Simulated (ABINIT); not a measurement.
# MgO₂: single-point calculation

The run: single-point calculation of MgO₂ (R-3m, 3 atoms in the cell). Method and program: Kohn-Sham DFT of a periodic cell, LDA, PseudoDojo NC SR LDA v0.4.1 standard, no spin polarisation (ABINIT 10.8.3).

The structure derives from a Materials Project entry.

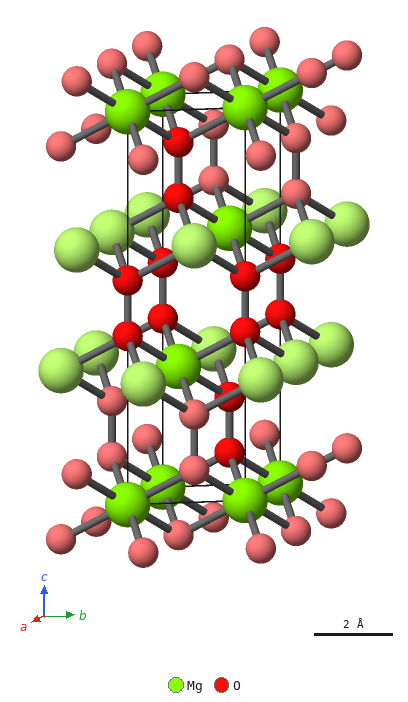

Figure 1. The structure (ball-and-stick view of the cell 3 times as large as that of the calculation, set on its symmetry axes, seen slightly off an axis; neighbours outside the cell are drawn fainter). An atom can appear more than once, as a periodic image. Near neighbours in the periodic cell (some may lie outside the picture): Mg has 6 O at 2.05 Å; O has 3 Mg at 2.05 Å and 1 O at 1.45 Å.

**Summary**

| quantity | value |
| --- | --- |
| outcome | converged |
| space group (tolerance 0.01 Å) | R-3m (166) |
| electrons treated | 22 |
| free energy | −2512.1862 eV |
| Fermi energy | 5.303 eV |
| gap on the k-point mesh | 2.58 eV |
| pressure | −0.08 GPa |
| largest force (length of the vector) | under 0.001 eV/Å |
| hardware | 4 threads of Intel Xeon @ 2.50GHz (Skylake/Cascade Lake), 32 GiB of memory available, shared host |
| wall time | 35 s (CPU time 2.3 min) |
| peak memory | 0.32 GiB |

**Input file**
```
# Pseudopotentials
pp_dirpath "./"
pseudos "Mg.upf, O.upf"

# Structure
acell 3.8691924967 3.8691924967 3.8691924955 Angstrom
rprim
     0.4028808599     0.2326033742     0.8852020578
    -0.4028808599     0.2326033742     0.8852020578
     0.0000000000    -0.4652067459     0.8852020581
ntypat 2
znucl 12 8
natom 3
typat 1 2 2
xred
     0.0000000000     0.0000000000     0.0000000000
     0.5706999400     0.5706999400     0.5706999400
     0.4293000600     0.4293000600     0.4293000600
chkprim 0
chksymtnons 0
tolsym 1.0e-6

# Plane-wave basis
ecut 42.0

# k points
kptopt 1
ngkpt 8 8 8
nshiftk 1
shiftk 0.0 0.0 0.0

# Exchange and correlation
ixc 7

# Bands and occupations
nband 15
occopt 3
tsmear 0.00183747

# SCF cycle
nstep 100
tolvrs 1.0e-10

# Output
iomode 3
prtwf 0
prtden 0
prteig 0
prtebands 0
enunit 1
```

Run as:
```bash
mpirun --bind-to none -np 4 abinit run.abi > log 2>&1
```

**The program's output**
```
.Version 10.8.3 of ABINIT
 Symmetries : space group R-3 m (#166); Bravais hR (rhombohedral)
================================================================================
 Values of the parameters that define the memory need of the present run
     intxc =       0    ionmov =       0      iscf =       7    lmnmax =       5
     lnmax =       5     mgfft =      45  mpssoang =       3    mqgrid =    3001
     natom =       3  nloc_mem =       1    nspden =       1   nspinor =       1
    nsppol =       1      nsym =      12    n1xccc =    2501    ntypat =       2
    occopt =       3   xclevel =       1
       mpw =        2549          nfft =       91125          nkpt =          65
================================================================================
================================================================================

--------------------------------------------------------------------------------
------------- Echo of variables that govern the present computation ------------
--------------------------------------------------------------------------------
 -outvars: echo values of preprocessed input variables --------
            acell      7.3117141472E+00  7.3117141472E+00  7.3117141449E+00 Bohr
              amu      2.43050000E+01  1.59994000E+01
          chkprim           0
      chksymtnons           0
             ecut      4.20000000E+01 Hartree
           enunit           1
                       outvar_i_n : Printing only first  50 k-points.
              ixc           7
                       outvar_i_n : Printing only first  50 k-points.
         kptrlatt        8    0    0      0    8    0      0    0    8
          kptrlen      4.71319950E+01
            natom           3
            nband          15
            ngfft          45      45      45
             nkpt          65
            nstep         100
             nsym          12
           ntypat           2
                       prtocc : prtvol=0, do not print more k-points.
           occopt           3
           prtden           0
        prtebands           0
           prteig           0
            prtwf           0
            rprim      4.0288085990E-01  2.3260337420E-01  8.8520205780E-01
                      -4.0288085990E-01  2.3260337420E-01  8.8520205780E-01
                       0.0000000000E+00 -4.6520674590E-01  8.8520205810E-01
          spgroup         166
           tolsym      1.00000000E-06
           tolvrs      1.00000000E-10
           tsmear      1.83747000E-03 Hartree
            typat      1  2  2
                       outvars : Printing only first  50 k-points.
           xangst      0.0000000000E+00  0.0000000000E+00  0.0000000000E+00
                      -2.8886393254E-17  5.8389617800E-09  5.8639712634E+00
                       1.1541848587E-16  4.3922672991E-09  4.4110802170E+00
            xcart      0.0000000000E+00  0.0000000000E+00  0.0000000000E+00
                      -5.4587372015E-17  1.1034038624E-08  1.1081299698E+01
                       2.1810932816E-16  8.3001822671E-09  8.3357335296E+00
             xred      0.0000000000E+00  0.0000000000E+00  0.0000000000E+00
                       5.7069994000E-01  5.7069994000E-01  5.7069994000E-01
                       4.2930006000E-01  4.2930006000E-01  4.2930006000E-01
            znucl       12.00000    8.00000

================================================================================

 chkinp: Checking input parameters for consistency.

================================================================================
== DATASET  1 ==================================================================

--- !DatasetInfo
iteration_state: {dtset: 1, }
dimensions: {natom: 3, nkpt: 65, mband: 15, nsppol: 1, nspinor: 1, nspden: 1, mpw: 2549, }
cutoff_energies: {ecut:  42.0, pawecutdg:  -1.0, }
electrons: {nelect:   2.20000000E+01, charge:   0.00000000E+00, occopt:   3.00000000E+00, tsmear:   1.83747000E-03, }
meta: {optdriver: 0, ionmov: 0, optcell: 0, iscf: 7, paral_kgb: 0, }
...

 Exchange-correlation functional for the present dataset will be:
  LDA: Perdew-Wang 92 LSD fit to Ceperley-Alder data - ixc=7
  J.P.Perdew and Y.Wang, PRB 45, 13244 (1992)

 Real(R)+Recip(G) space primitive vectors, cartesian coordinates (Bohr,Bohr^-1):
 R(1)=  2.9457497  1.7007294  6.4723444  G(1)=  0.1697361  0.0979972  0.0515012
 R(2)= -2.9457497  1.7007294  6.4723444  G(2)= -0.1697361  0.0979972  0.0515012
 R(3)=  0.0000000 -3.4014587  6.4723444  G(3)=  0.0000000 -0.1959943  0.0515012
 Unit cell volume ucvol=  1.9455568E+02 bohr^3
 Angles (23,13,12)=  4.75167979E+01  4.75167979E+01  4.75167978E+01 degrees

 getcut: wavevector=  0.0000  0.0000  0.0000  ngfft=  45  45  45
         ecut(hartree)=     42.000   => boxcut(ratio)=   2.06285

--- Pseudopotential description ------------------------------------------------
- pspini: atom type   1  psp file is ./Mg.upf
12 -1012 1 -1 1510                            pspcod,pspxc,lmax,lloc,mmax
     nproj     2     2     0

- pspini: atom type   2  psp file is ./O.upf
12 -1012 2 -1 926                             pspcod,pspxc,lmax,lloc,mmax
     nproj     2     2     1

   4.79305132E+02                                ecore*ucvol(ha*bohr**3)
--------------------------------------------------------------------------------

================================================================================

--- !BeginCycle
iteration_state: {dtset: 1, }
solver: {iscf: 7, nstep: 100, nline: 4, wfoptalg: 0, }
tolerances: {tolvrs: 1.00E-10, }
...

     iter   Etot(hartree)      deltaE(h)  residm     vres2
 ETOT  1  -92.226141206638    -9.223E+01 1.371E-01 3.483E+02
 ETOT  2  -92.292393784049    -6.625E-02 4.084E-02 1.769E+02
 ETOT  3  -92.320559996406    -2.817E-02 8.857E-03 4.830E+00
 ETOT  4  -92.321121398795    -5.614E-04 1.538E-03 1.677E-01
 ETOT  5  -92.321138964605    -1.757E-05 2.414E-03 1.914E-03
 ETOT  6  -92.321139055645    -9.104E-08 2.084E-04 1.701E-04
 ETOT  7  -92.321139067286    -1.164E-08 1.261E-04 3.304E-06
 ETOT  8  -92.321139067559    -2.723E-10 1.492E-04 3.011E-08
 ETOT  9  -92.321139067565    -6.068E-12 5.545E-05 2.144E-10
 ETOT 10  -92.321139067564     5.826E-13 9.976E-05 4.957E-12

 At SCF step   10       vres2   =  4.96E-12 < tolvrs=  1.00E-10 =>converged.

 Cartesian components of stress tensor (hartree/bohr^3)
  sigma(1 1)=  2.76218154E-06  sigma(3 2)= -1.21492711E-11
  sigma(2 2)=  2.76213755E-06  sigma(3 1)=  0.00000000E+00
  sigma(3 3)=  2.25508898E-06  sigma(2 1)=  0.00000000E+00

--- !ResultsGS
iteration_state: {dtset: 1, }
comment   : Summary of ground state results
lattice_vectors:
- [  2.9457497,   1.7007294,   6.4723444, ]
- [ -2.9457497,   1.7007294,   6.4723444, ]
- [  0.0000000,  -3.4014587,   6.4723444, ]
lattice_lengths: [   7.31171,    7.31171,    7.31171, ]
lattice_angles: [ 47.517,  47.517,  47.517, ] # degrees, (23, 13, 12)
lattice_volume:   1.9455568E+02
convergence: {deltae:  5.826E-13, res2:  4.957E-12, residm:  9.976E-05, diffor: null, }
etotal    :  -9.23211391E+01
entropy   :   0.00000000E+00
fermie    :   1.94865108E-01
cartesian_stress_tensor: # hartree/bohr^3
- [  2.76218154E-06,   0.00000000E+00,   0.00000000E+00, ]
- [  0.00000000E+00,   2.76213755E-06,  -1.21492711E-11, ]
- [  0.00000000E+00,  -1.21492711E-11,   2.25508898E-06, ]
pressure_GPa:  -7.6293E-02
xred      :
- [  0.0000E+00,   0.0000E+00,   0.0000E+00, Mg]
- [  5.7070E-01,   5.7070E-01,   5.7070E-01,  O]
- [  4.2930E-01,   4.2930E-01,   4.2930E-01,  O]
cartesian_forces: # hartree/bohr
- [ -0.00000000E+00,  -0.00000000E+00,  -0.00000000E+00, ]
- [  5.05793125E-24,  -1.90295513E-17,  -5.21537284E-07, ]
- [ -5.05793125E-24,   1.90295513E-17,   5.21537284E-07, ]
force_length_stats: {min:   0.00000000E+00, max:   5.21537284E-07, mean:   3.47691523E-07, }
...

 Integrated electronic density in atomic spheres:
 ------------------------------------------------
 Atom  Sphere_radius  Integrated_density
    1        2.00000          8.42683367
    2        2.00000          6.38038847
    3        2.00000          6.38038847
================================================================================

 ----iterations are completed or convergence reached----

 Mean square residual over all n,k,spin=   16.207E-08; max=  99.756E-06
 reduced coordinates (array xred) for    3 atoms
       0.000000000000      0.000000000000      0.000000000000
       0.570699940000      0.570699940000      0.570699940000
       0.429300060000      0.429300060000      0.429300060000
 rms dE/dt=  2.7561E-06; max dE/dt=  3.3756E-06; dE/dt below (all hartree)
    1       0.000000000000      0.000000000000      0.000000000000
    2       0.000003375569      0.000003375569      0.000003375569
    3      -0.000003375569     -0.000003375569     -0.000003375569

 cartesian coordinates (angstrom) at end:
    1      0.00000000000000     0.00000000000000     0.00000000000000
    2     -0.00000000000000     0.00000000583896     5.86397126336575
    3      0.00000000000000     0.00000000439227     4.41108021704224

 cartesian forces (hartree/bohr) at end:
    1     -0.00000000000000    -0.00000000000000    -0.00000000000000
    2      0.00000000000000    -0.00000000000000    -0.00000052153728
    3     -0.00000000000000     0.00000000000000     0.00000052153728
 frms,max,avg= 2.4585503E-07 5.2153728E-07   0.000E+00  0.000E+00  0.000E+00 h/b

 cartesian forces (eV/Angstrom) at end:
    1     -0.00000000000000    -0.00000000000000    -0.00000000000000
    2      0.00000000000000    -0.00000000000000    -0.00002681852544
    3     -0.00000000000000     0.00000000000000     0.00002681852544
 frms,max,avg= 1.2642374E-05 2.6818525E-05   0.000E+00  0.000E+00  0.000E+00 e/A
 length scales=  7.311714147180  7.311714147180  7.311714144913 bohr
              =  3.869192496700  3.869192496700  3.869192495500 angstroms
 Fermi (or HOMO) energy (eV) =   5.30255   Average Vxc (eV)= -11.43832
 Eigenvalues (   eV  ) for nkpt=  65  k points:
 kpt#   1, nband= 15, wtk=  0.00195, kpt=  0.0000  0.0000  0.0000 (reduced coord)
 -68.60310  -36.06345  -36.03665  -36.03665  -17.84065  -10.25002   -4.41922    0.32303
   0.32303    3.07570    3.07570    8.68157    9.01634   16.37729   18.04990
 prteigrs : prtvol=0 or 1, do not print more k-points.

--- !EnergyTerms
iteration_state     : {dtset: 1, }
comment             : Components of total free energy in Hartree
kinetic             :  5.60538875300086E+01
hartree             :  2.68578594734073E+01
xc                  : -1.59873381499855E+01
Ewald energy        : -5.64026576725703E+01
psp_core            :  2.46358843669505E+00
local_psp           : -8.18315386671282E+01
non_local_psp       : -2.34749400179912E+01
internal            : -9.23211390675642E+01
'-kT*entropy'       : -4.69167146543366E-15
total_energy        : -9.23211390675642E+01
total_energy_eV     : -2.51218617383642E+03
band_energy         : -1.50254417351183E+01
...

 Cartesian components of stress tensor (hartree/bohr^3)
  sigma(1 1)=  2.76218154E-06  sigma(3 2)= -1.21492711E-11
  sigma(2 2)=  2.76213755E-06  sigma(3 1)=  0.00000000E+00
  sigma(3 3)=  2.25508898E-06  sigma(2 1)=  0.00000000E+00

-Cartesian components of stress tensor (GPa)         [Pressure= -7.6293E-02 GPa]
- sigma(1 1)=  8.12661867E-02  sigma(3 2)= -3.57443896E-07
- sigma(2 2)=  8.12648924E-02  sigma(3 1)=  0.00000000E+00
- sigma(3 3)=  6.63470083E-02  sigma(2 1)=  0.00000000E+00

== END DATASET(S) ==============================================================
================================================================================

 -outvars: echo values of variables after computation  --------
            acell      7.3117141472E+00  7.3117141472E+00  7.3117141449E+00 Bohr
           etotal     -9.2321139068E+01
            fcart     -0.0000000000E+00 -0.0000000000E+00 -0.0000000000E+00
                       5.0579312492E-24 -1.9029551288E-17 -5.2153728422E-07
                      -5.0579312492E-24  1.9029551288E-17  5.2153728422E-07
            rprim      4.0288085990E-01  2.3260337420E-01  8.8520205780E-01
                      -4.0288085990E-01  2.3260337420E-01  8.8520205780E-01
                       0.0000000000E+00 -4.6520674590E-01  8.8520205810E-01
           strten      2.7621815424E-06  2.7621375506E-06  2.2550889776E-06
                      -1.2149271087E-11  0.0000000000E+00  0.0000000000E+00
           xangst      0.0000000000E+00  0.0000000000E+00  0.0000000000E+00
                      -2.8886393254E-17  5.8389617800E-09  5.8639712634E+00
                       1.1541848587E-16  4.3922672991E-09  4.4110802170E+00
             xred      0.0000000000E+00  0.0000000000E+00  0.0000000000E+00
                       5.7069994000E-01  5.7069994000E-01  5.7069994000E-01
                       4.2930006000E-01  4.2930006000E-01  4.2930006000E-01
 Calculation completed.
```
